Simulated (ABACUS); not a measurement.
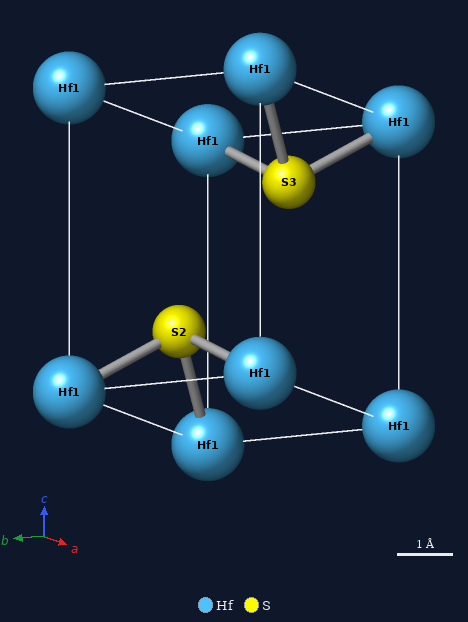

**Figure 1.** The structure as given in the input (ball-and-stick view of the cell of the calculation, seen at an oblique angle; atoms are numbered from 1 in the order of the input).

**HfS2: band-structure run (part 1 of 2)**

The run: band-structure run of HfS2 (P-3m1, 3 atoms in the cell). Method and program: Kohn-Sham DFT of a periodic cell, LDA, GBRV ultrasoft 1.5 LDA, no spin polarisation (ABACUS 3.10.1).

The structure derives from a Materials Project entry. It belongs to a series of runs on one base structure; here: bands on the converged density.

## The input
```
INPUT_PARAMETERS
suffix              HfS2
calculation         nscf
basis_type          pw
pseudo_dir          ./
symmetry            -1
dft_functional      pz
ecutwfc             40.0
pseudo_rcut         10
nspin               1
nbands              22
ks_solver           dav
smearing_method     fd
smearing_sigma      0.00367493
scf_thr             1e-08
scf_nmax            100
mixing_type         broyden
mixing_beta         0.7
ecutrho             320.0
init_chg            file
pw_diag_thr         1e-07
out_band            1
kpar                4
```

## File STRU
```
ATOMIC_SPECIES
Hf 178.4900 hf_lda_v1.uspp.F.UPF
S 32.0600 s_lda_v1.4.uspp.F.UPF

LATTICE_CONSTANT
1.8897261246

LATTICE_VECTORS
3.6396641800 0.0000000000 0.0000000000
-1.8198320900 3.1520416411 0.0000000000
0.0000000000 0.0000000000 6.0555624700

ATOMIC_POSITIONS
Direct

Hf
0.0
1
0.0000000000 0.0000000000 0.0000000000 1 1 1

S
0.0
2
0.3333333333 0.6666666667 0.2360479500 1 1 1
0.6666666667 0.3333333333 0.7639520500 1 1 1
```

## File KPT
```
K_POINTS
12
Line
0.00000000 0.00000000 0.00000000 10 // G
0.50000000 0.00000000 0.00000000 10 // M
0.33333333 0.33333333 0.00000000 10 // K
0.00000000 0.00000000 0.00000000 10 // G
0.00000000 0.00000000 0.50000000 10 // A
0.50000000 0.00000000 0.50000000 10 // L
0.33333333 0.33333333 0.50000000 10 // H
0.00000000 0.00000000 0.50000000 1 // A
0.50000000 0.00000000 0.50000000 10 // L
0.50000000 0.00000000 0.00000000 1 // M
0.33333333 0.33333333 0.00000000 10 // K
0.33333333 0.33333333 0.50000000 1 // H
```

Hardware: 4 threads of Intel Xeon @ 2.50GHz (Skylake/Cascade Lake), 16 GiB of memory available, shared host.

Run as:
```bash
OMP_NUM_THREADS=1 mpirun -np 4 abacus > log
```

## The program's output
```
ABACUS v3.10.1

               Atomic-orbital Based Ab-initio Computation at UStc

 ------------------------------------------------------------------------------------

 READING GENERAL INFORMATION
                           global_out_dir = OUT.HfS2/
                           global_in_card = INPUT
                               pseudo_dir = ./
                              orbital_dir =
                                    DSIZE = 4
                                    GSIZE = 1

 READING UNITCELL INFORMATION
                                    ntype = 2
                  lattice constant (Bohr) = 1.88973
              lattice constant (Angstrom) = 1

 READING ATOM TYPE 1
                               atom label = Hf
                      L=0, number of zeta = 1
                      L=1, number of zeta = 1
                      L=2, number of zeta = 1
             number of atom for this type = 1

 READING ATOM TYPE 2
                               atom label = S
                      L=0, number of zeta = 1
                      L=1, number of zeta = 1
                      L=2, number of zeta = 1
             number of atom for this type = 2

                        TOTAL ATOM NUMBER = 3
DIRECT COORDINATES
    atom                   x                   y                   z     mag                  vx                  vy                  vz
taud_Hf1            0.0000000000        0.0000000000        0.0000000000  0.0000        0.0000000000        0.0000000000        0.0000000000
taud_S1            0.3333333333        0.6666666667        0.2360479500  0.0000        0.0000000000        0.0000000000        0.0000000000
taud_S2            0.6666666667        0.3333333333        0.7639520500  0.0000        0.0000000000        0.0000000000        0.0000000000

                          Volume (Bohr^3) = 468.818
                             Volume (A^3) = 69.4716

 Lattice vectors: (Cartesian coordinate: in unit of a_0)
             +3.63966                  +0                  +0
             -1.81983            +3.15204                  +0
                   +0                  +0            +6.05556
 Reciprocal vectors: (Cartesian coordinate: in unit of 2 pi/a_0)
            +0.274751           +0.158627                  -0
                   -0           +0.317255                  -0
                   +0                  -0           +0.165137
 The esolver type has been set to : ksdft_pw

                PAO radial cut off (Bohr) = 10

 Read in pseudopotential file is hf_lda_v1.uspp.F.UPF
                     pseudopotential type = US
          exchange-correlation functional = PZ
                 nonlocal core correction = 1
                        valence electrons = 12
                                     lmax = 3
                           number of zeta = 5
                     number of projectors = 8
                           L of projector = 0
                           L of projector = 0
                           L of projector = 0
                           L of projector = 1
                           L of projector = 1
                           L of projector = 2
                           L of projector = 2
                           L of projector = 3
                PAO radial cut off (Bohr) = 10

 Read in pseudopotential file is s_lda_v1.4.uspp.F.UPF
                     pseudopotential type = US
          exchange-correlation functional = PZ
                 nonlocal core correction = 1
                        valence electrons = 6
                                     lmax = 2
                           number of zeta = 2
                     number of projectors = 6
                           L of projector = 0
                           L of projector = 0
                           L of projector = 1
                           L of projector = 1
                           L of projector = 2
                           L of projector = 2
     initial pseudo atomic orbital number = 21

 SETUP THE ELECTRONS NUMBER
            electron number of element Hf = 12
      total electron number of element Hf = 12
             electron number of element S = 6
       total electron number of element S = 12
            AUTOSET number of electrons:  = 24
                           occupied bands = 12
                                   NBANDS = 22
                                   NLOCAL = 27

%%%%%%%%%%%%%%%%%%%%%%%%%%%%%%%%%%%%%%%%%%%%%%%%%%%%%%%%%%%%%%%%%%%%%%%%%%%%%%%%%%%%%%%%%%%%%%%%%%%%%%%%%%
 Warning: the number of valence electrons in pseudopotential > 4 for Hf: [Xe] 4f14 5d2 6s2
 Pseudopotentials with additional electrons can yield (more) accurate outcomes, but may be less efficient.
 If you're confident that your chosen pseudopotential is appropriate, you can safely ignore this warning.
%%%%%%%%%%%%%%%%%%%%%%%%%%%%%%%%%%%%%%%%%%%%%%%%%%%%%%%%%%%%%%%%%%%%%%%%%%%%%%%%%%%%%%%%%%%%%%%%%%%%%%%%%%

 SETUP THE PLANE WAVE BASIS
 energy cutoff for charge/potential (unit:Ry) = 160
            fft grid for charge/potential = [ 27, 27, 48 ]
                        fft grid division = [ 1, 1, 1 ]
        big fft grid for charge/potential = [ 40, 40, 72 ]
                                     nbxx = 115200
                                     nrxx = 34992

 SETUP PLANE WAVES FOR CHARGE/POTENTIAL
                    number of plane waves = 15929
                         number of sticks = 511

 PARALLEL PW FOR CHARGE/POTENTIAL
     PROC   COLUMNS(POT)             PW
        1            511          15929
 --------------- sum -------------------
        1            511          15929
                            number of |g| = 828
                                  max |g| = 14.4719
                                  min |g| = 0

 energy cutoff for dense charge/potential (unit:Ry) = 320
      fft grid for dense charge/potential = [ 40, 40, 72 ]
                                     nrxx = 115200

 SETUP PLANE WAVES FOR dense CHARGE/POTENTIAL
                    number of plane waves = 45311
                         number of sticks = 1039

 PARALLEL PW FOR dense CHARGE/POTENTIAL
     PROC   COLUMNS(POT)             PW
        1           1039          45311
 --------------- sum -------------------
        1           1039          45311
                            number of |g| = 2099
                                  max |g| = 28.9288
                                  min |g| = 0

----------- Double Check Mixing Parameters Begin ------------
mixing_type: broyden
mixing_beta: 0.7
mixing_gg0: 1
mixing_gg0_min: 0.1
mixing_ndim: 8
----------- Double Check Mixing Parameters End ------------

 SETUP K-POINTS
                                    nspin = 1
                                   nkstot = 93
K-POINTS DIRECT COORDINATES
 KPOINTS    DIRECT_X    DIRECT_Y    DIRECT_Z  WEIGHT
       1  0.00000000  0.00000000  0.00000000  1.0000
       2  0.05000000  0.00000000  0.00000000  1.0000
       3  0.10000000  0.00000000  0.00000000  1.0000
       4  0.15000000  0.00000000  0.00000000  1.0000
       5  0.20000000  0.00000000  0.00000000  1.0000
       6  0.25000000  0.00000000  0.00000000  1.0000
       7  0.30000000  0.00000000  0.00000000  1.0000
       8  0.35000000  0.00000000  0.00000000  1.0000
       9  0.40000000  0.00000000  0.00000000  1.0000
      10  0.45000000  0.00000000  0.00000000  1.0000
      11  0.50000000  0.00000000  0.00000000  1.0000
      12  0.48333333  0.03333333  0.00000000  1.0000
      13  0.46666667  0.06666667  0.00000000  1.0000
      14  0.45000000  0.10000000  0.00000000  1.0000
      15  0.43333333  0.13333333  0.00000000  1.0000
      16  0.41666666  0.16666666  0.00000000  1.0000
      17  0.40000000  0.20000000  0.00000000  1.0000
      18  0.38333333  0.23333333  0.00000000  1.0000
      19  0.36666666  0.26666666  0.00000000  1.0000
      20  0.35000000  0.30000000  0.00000000  1.0000
      21  0.33333333  0.33333333  0.00000000  1.0000
      22  0.30000000  0.30000000  0.00000000  1.0000
      23  0.26666666  0.26666666  0.00000000  1.0000
      24  0.23333333  0.23333333  0.00000000  1.0000
      25  0.20000000  0.20000000  0.00000000  1.0000
      26  0.16666666  0.16666666  0.00000000  1.0000
      27  0.13333333  0.13333333  0.00000000  1.0000
      28  0.10000000  0.10000000  0.00000000  1.0000
      29  0.06666667  0.06666667  0.00000000  1.0000
      30  0.03333333  0.03333333  0.00000000  1.0000
[... 63 further k points ...]

           k-point number in this process = 24
       minimum distributed K point number = 23

[... K-POINTS CARTESIAN COORDINATES: 24 rows ...]

[... K-POINTS DIRECT COORDINATES: 24 rows ...]

 SETUP PLANE WAVES FOR WAVE FUNCTIONS
     energy cutoff for wavefunc (unit:Ry) = 40
              fft grid for wave functions = [ 27, 27, 48 ]
                    number of plane waves = 2647
                         number of sticks = 163

 PARALLEL PW FOR WAVE FUNCTIONS
     PROC   COLUMNS(POT)             PW
        1            163           2647
 --------------- sum -------------------
        1            163           2647

 SETUP NONLOCAL PSEUDOPOTENTIALS IN PLANE WAVE BASIS
 Hf non-local projectors:
 projector 1 L=0
 projector 2 L=0
 projector 3 L=0
 projector 4 L=1
 projector 5 L=1
 projector 6 L=2
 projector 7 L=2
 projector 8 L=3
 S non-local projectors:
 projector 1 L=0
 projector 2 L=0
 projector 3 L=1
 projector 4 L=1
 projector 5 L=2
 projector 6 L=2
      TOTAL NUMBER OF NONLOCAL PROJECTORS = 62

 Init Non-Local PseudoPotential table :
 Init Non-Local-Pseudopotential done.

                                     npwx = 2017

 Make real space PAO into reciprocal space.
       max mesh points in Pseudopotential = 743
     dq(describe PAO in reciprocal space) = 0.01
                                    max q = 763
```

The ABACUS run behind this: 3 atoms in its input, one SCF iteration, on 4 MPI ranks of Intel Xeon Platinum 8259CL (Skylake/Cascade Lake).
